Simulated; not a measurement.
## Geometry relaxation, with input and output: TiSi₂ (part 2 of 2)

TiSi₂ (P-6m2, 6 atoms in the cell); DFT PBEsol, scalar-relativistic, plane waves, PAW, no spin polarisation; cutoff 420 eV, 12×12×8 k-mesh, Gaussian smearing of 0.1 eV. The structure derives from a Materials Project entry. It belongs to a series of runs on one base structure; here: 4 of 6 Ti sites taken by Si, cell and atoms relaxed.

Geometry of the input (Å; fractional positions):
```
2.2139  -3.8345  0.0000
-4.4277  0.0000  0.0000
0.0000  0.0000  -5.3206
Si 0.0000  1.0000  0.5000
Si 0.0000  1.0000  0.0000
Ti 0.3333  0.6667  0.2500
Ti 0.3333  0.6667  0.7500
Si 0.6667  0.3333  0.2500
Si 0.6667  0.3333  0.7500
```

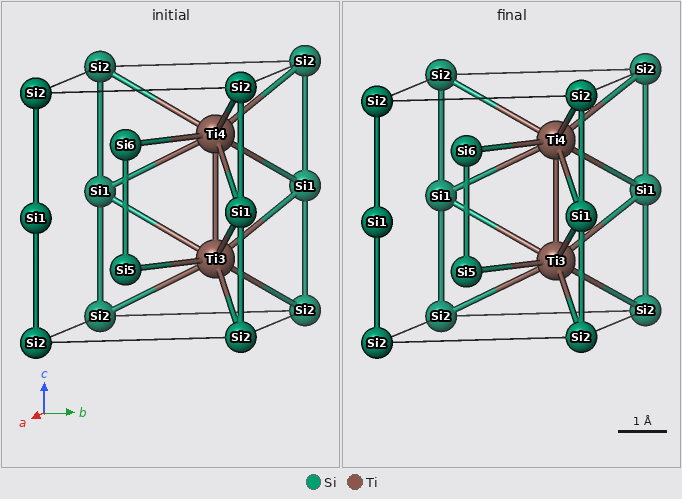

**Figure 1.** Before (left) and after (right) the relaxation, at one scale (ball-and-stick view of the cell of the calculation, seen slightly off an axis). No atom moves by more than 0.005 Å relative to the cell. The drawn cell changes as follows: a = b 4.428 → 4.415 Å (−0.3 %), c 5.321 → 5.146 Å (−3.3 %); the volume changes by −3.8 %. Among the contacts that change: Ti3–Ti4 2.660 → 2.573 Å, Si1–Si2 2.660 → 2.573 Å, Si1–Ti3 2.882 → 2.856 Å, Ti3–Si5 2.556 → 2.549 Å. The space group stays P-6m2 (No. 187). Over 3 geometry steps the energy falls by 68.4 meV per cell of the calculation. All forces vanish by symmetry, so only the cell relaxes. The pressure goes from −3.95 to 0.00 GPa. A last SCF at the same geometry on a re-selected plane-wave basis shifts the energy by +0.5 meV per cell of the calculation. (Atoms are counted from 1 in the order of the input.)

```
basis re-selected at this cell: Δ(F+E_penalty+E_count) = +4.492e-4 eV, ΔP = -0.006 GPa vs the last step (what re-selecting the basis moved, of the pressure what is left beyond the Pulay correction that the steps carried, after the strain that the cell walked since its last selection, with what the two solves' SCF thresholds leave and, on support functions, any second-order correction that the steps lacked; it is no measure of the basis error at this ecutwfc). This SCF's stress stands 8.62e-3 GPa from its target on what of the cell is left free (relax.cell.stress_tol is 1.50e-1 GPa) and its largest allowed force component is 1.34e-16 eV/Å (relax.f_tol is 1.50e-2 eV/Å): within both
SCF converged after 8 iterations
Free energy (F): -7433.866204 eV
Harris-Foulkes:  -7433.866204 eV  (|F-HF|=2.73e-12)
Internal energy: -7433.846827 eV  (E = F + TS)
E sigma→0 (E₀):  -7433.856516 eV
Entropy (-TS):   -0.019377 eV (-3.229 meV/atom)
Fermi energy:    12.112399 eV
--- Per-component energies (eV) ---
  E_band       = -225.075303
  E_kinetic    = 717.917765
  E_local      = -2157.056944  (includes V_loc(G=0)·N_el)
  E_nonlocal   = 122.072304
  E_hartree    = 941.509506
  E_xc         = -418.850724
  E_vxc        = -439.075321  (∫ρ·V_xc dr)
  E_paw        = -4040.620592  (= ΣΔE_a)
  E_vpaw       = -351.952364  (= ΣTr[D̂ρ^β])
  E_aug_tail   = 0.000243  (compensation charges beyond the density's cutoff)
  E_ewald      = -2599.223398
  E_core_change = 0.405011  (= ΣΔE_core)
  E_smearing   = -0.019377  (= −TS)
  E_closure    = 0.000000  (closes the sum)
  Σ components = -7433.866204   (vs F -7433.866204, Δ=0.00e0)
--- Forces (eV/Å), atoms counted from 1 ---
  atom   1  Si     0.00000000     0.00000000     0.00000000
  atom   2  Si     0.00000000     0.00000000     0.00000000
  atom   3  Ti     0.00000000    -0.00000000     0.00000000
  atom   4  Ti     0.00000000    -0.00000000     0.00000000
  atom   5  Si     0.00000000    -0.00000000     0.00000000
  atom   6  Si     0.00000000    -0.00000000     0.00000000
  max |Σ_I F_I| component: 2.52e-16 eV/Å
--- Stress (GPa, compression-positive) ---
       -0.001764       0.000000       0.000000
        0.000000      -0.001764       0.000000
        0.000000       0.000000       0.008624
  P = ⅓ Tr σ = 0.0017 GPa (0.017 kbar)
--- Band table (eV; the first three rows and the last of 95) ---
  k-point 0: bands = ["-43.8007", "-43.6393", "-20.6597", "-20.2402", "-20.2402", "-20.1045", "-20.1045", "-19.6241", "-0.4304", "4.7256", "5.1729", "7.2668", "7.4255", "7.4255", "10.8961", "10.8961", "11.0241", "11.0241", "11.0545", "11.7230", "11.7230", "12.2116", "12.4842", "13.7699", "13.7699", "15.4964"]
  k-point 1: bands = ["-43.7946", "-43.6456", "-20.6221", "-20.2351", "-20.2351", "-20.1097", "-20.1097", "-19.6655", "-0.3429", "3.7056", "6.3284", "7.3496", "7.5008", "7.5008", "10.6468", "10.6468", "10.9703", "10.9703", "11.1677", "11.1953", "11.7116", "11.7116", "13.6120", "14.1473", "14.1473", "15.4805"]
  k-point 2: bands = ["-43.7774", "-43.6633", "-20.5144", "-20.2205", "-20.2205", "-20.1246", "-20.1246", "-19.7826", "-0.0813", "2.6371", "7.5975", "7.7256", "7.7256", "7.7922", "9.9565", "9.9565", "10.1842", "11.0848", "11.0848", "11.4394", "11.6686", "11.6686", "14.8643", "14.8643", "14.9431", "15.4577"]
  k-point 94: bands = ["-43.7203", "-43.7203", "-20.1815", "-20.1815", "-20.1807", "-20.1807", "-20.1537", "-20.1537", "3.3208", "3.3208", "3.3262", "3.3262", "7.1561", "7.1561", "11.3323", "11.3323", "11.4959", "11.4959", "12.7483", "12.7483", "12.8576", "12.8576", "13.5283", "13.5283", "14.7229", "14.7229"]
--- Relaxed structure (4 steps of the walk, 4 accepted, 1 SCFs on fresh bases) ---
  F+E_penalty+E_count = -7433.86620440 eV   max|allowed force component| = 1.338e-16 eV/Å   (the final SCF, on the basis selected at the relaxed cell)
  cell:  # Å, volume = 86.8895 Å³
    - [2.207736444765345, -3.823911691997483, 0.0]
    - [-4.415472889480828, -2.8787672256128407e-11, 0.0]
    - [0.0, 0.0, -5.14614695041694]
  atoms:
    - { symbol: Si, position: [0.0, 1.0, 0.5] }
    - { symbol: Si, position: [0.0, 1.0, -3.2992615571395124e-37] }
    - { symbol: Ti, position: [0.33333333333333337, 0.6666666666666667, 0.25] }
    - { symbol: Ti, position: [0.33333333333333337, 0.6666666666666667, 0.75] }
    - { symbol: Si, position: [0.6666666666666667, 0.3333333333333335, 0.25] }
    - { symbol: Si, position: [0.6666666666666667, 0.3333333333333335, 0.75] }
```

### Trajectory as extended XYZ (Å, eV, eV/Å), 5 frames, from step=1 to step=5
```
6
Lattice="2.2139 -3.8345 0.0000 -4.4277 0.0000 0.0000 0.0000 0.0000 -5.3206" Properties=species:S:1:pos:R:3:forces:R:3 step=1 energy=-7433.79826 pressure_GPa=-3.95
Si   -4.4277    0.0000   -2.6603    0.0000   0.0000   0.0000
Si   -4.4277    0.0000    0.0000    0.0000   0.0000   0.0000
Ti   -2.2139   -1.2782   -1.3301    0.0000   0.0000   0.0000
Ti   -2.2139   -1.2782   -3.9905    0.0000   0.0000   0.0000
Si    0.0000   -2.5564   -1.3301    0.0000   0.0000   0.0000
Si    0.0000   -2.5564   -3.9905    0.0000   0.0000   0.0000
6
Lattice="2.1966 -3.8046 0.0000 -4.3931 0.0000 0.0000 0.0000 0.0000 -5.1939" Properties=species:S:1:pos:R:3:forces:R:3 step=2 energy=-7433.86026 pressure_GPa=0.24
Si   -4.3931    0.0000   -2.5970    0.0000   0.0000   0.0000
Si   -4.3931    0.0000    0.0000    0.0000   0.0000   0.0000
Ti   -2.1966   -1.2682   -1.2985    0.0000   0.0000   0.0000
Ti   -2.1966   -1.2682   -3.8954    0.0000   0.0000   0.0000
Si    0.0000   -2.5364   -1.2985    0.0000   0.0000   0.0000
Si    0.0000   -2.5364   -3.8954    0.0000   0.0000   0.0000
6
Lattice="2.2036 -3.8168 0.0000 -4.4073 0.0000 0.0000 0.0000 0.0000 -5.1516" Properties=species:S:1:pos:R:3:forces:R:3 step=3 energy=-7433.86617 pressure_GPa=0.35
Si   -4.4073    0.0000   -2.5758    0.0000   0.0000   0.0000
Si   -4.4073    0.0000    0.0000    0.0000   0.0000   0.0000
Ti   -2.2036   -1.2723   -1.2879    0.0000   0.0000   0.0000
Ti   -2.2036   -1.2723   -3.8637    0.0000   0.0000   0.0000
Si    0.0000   -2.5445   -1.2879    0.0000   0.0000   0.0000
Si    0.0000   -2.5445   -3.8637    0.0000   0.0000   0.0000
6
Lattice="2.2077 -3.8239 0.0000 -4.4155 0.0000 0.0000 0.0000 0.0000 -5.1461" Properties=species:S:1:pos:R:3:forces:R:3 step=4 energy=-7433.86665 pressure_GPa=0.01
Si   -4.4155    0.0000   -2.5731    0.0000   0.0000   0.0000
Si   -4.4155    0.0000    0.0000    0.0000   0.0000   0.0000
Ti   -2.2077   -1.2746   -1.2865    0.0000   0.0000   0.0000
Ti   -2.2077   -1.2746   -3.8596    0.0000   0.0000   0.0000
Si    0.0000   -2.5493   -1.2865    0.0000   0.0000   0.0000
Si    0.0000   -2.5493   -3.8596    0.0000   0.0000   0.0000
6
Lattice="2.2077 -3.8239 0.0000 -4.4155 0.0000 0.0000 0.0000 0.0000 -5.1461" Properties=species:S:1:pos:R:3:forces:R:3 step=5 energy=-7433.86620 pressure_GPa=0.00
Si   -4.4155    0.0000   -2.5731    0.0000   0.0000   0.0000
Si   -4.4155    0.0000    0.0000    0.0000   0.0000   0.0000
Ti   -2.2077   -1.2746   -1.2865    0.0000   0.0000   0.0000
Ti   -2.2077   -1.2746   -3.8596    0.0000   0.0000   0.0000
Si    0.0000   -2.5493   -1.2865    0.0000   0.0000   0.0000
Si    0.0000   -2.5493   -3.8596    0.0000   0.0000   0.0000
```

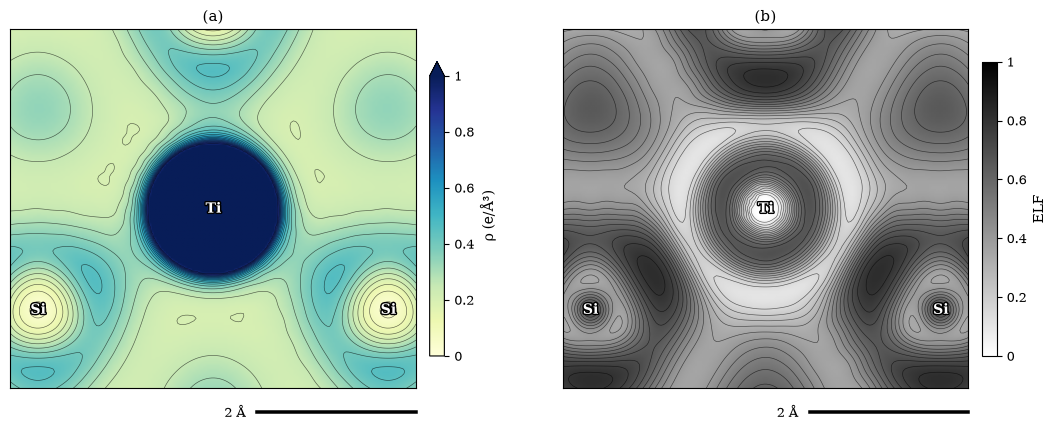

**Figure 2.** (a) valence pseudo-density; (b) electron localisation function on the (001) plane of the calculation cell. The section cuts through Ti and Si sites. Ti–Si (2.55 Å): the density is about 0.34 e/Å³ at the midpoint; the ELF is about 0.45 at the midpoint. Away from the nuclei the density in this plane falls to 0.2 e/Å³ at its lowest. The strong features right at Ti lie inside the PAW spheres (semicore, d or f shells) and say nothing about bonding. The plotted fields are those of the smooth pseudo-waves, so they aren't physical inside the PAW spheres.

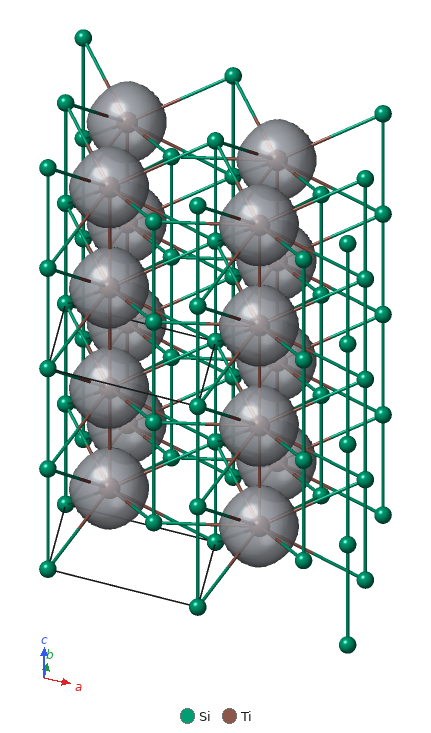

**Figure 3.** Isosurface of the valence electron density at 0.5 e/Å³ (grey), seen at an oblique angle. Sticks mark near contacts. The outline is the calculation cell. At this value the density breaks into separate islands; it holds about 45 % of the electrons treated as valence (semicore included). It is pinched off along the Ti–Si (2.55 Å), Si–Si (2.57 Å), Ti–Ti (2.57 Å) and Ti–Si (2.86 Å) contacts. On the grid the lowest density along these lines, outside the cores, is 0.34 e/Å³ (Ti–Si, 2.55 Å), 0.34 e/Å³ (Si–Si, 2.57 Å), 0.31 e/Å³ (Ti–Ti, 2.57 Å) and 0.23 e/Å³ (Ti–Si, 2.86 Å).

### Key numbers

| quantity | value |
| --- | --- |
| outcome | converged |
| space group (tolerance 0.01 Å) | P-6m2 (187) |
| electrons treated | 40 |
| free energy | −7433.8662 eV |
| Fermi energy | 12.112 eV |
| gap on the k-point mesh | none (metallic) |
| pressure | 0.00 GPa |
| final volume | 86.89 Å³ |
| largest force (length of the vector) at the end | under 0.001 eV/Å |
| final cell | a = 4.415 Å, b = 4.415 Å, c = 5.146 Å, α = 90.00°, β = 90.00°, γ = 120.00° |
| hardware | 1 thread of Intel Xeon @ 2.50GHz (Skylake/Cascade Lake), 189 GiB of memory available, shared host |
| wall time | 3.6 min |
| peak memory | 0.5 GiB |
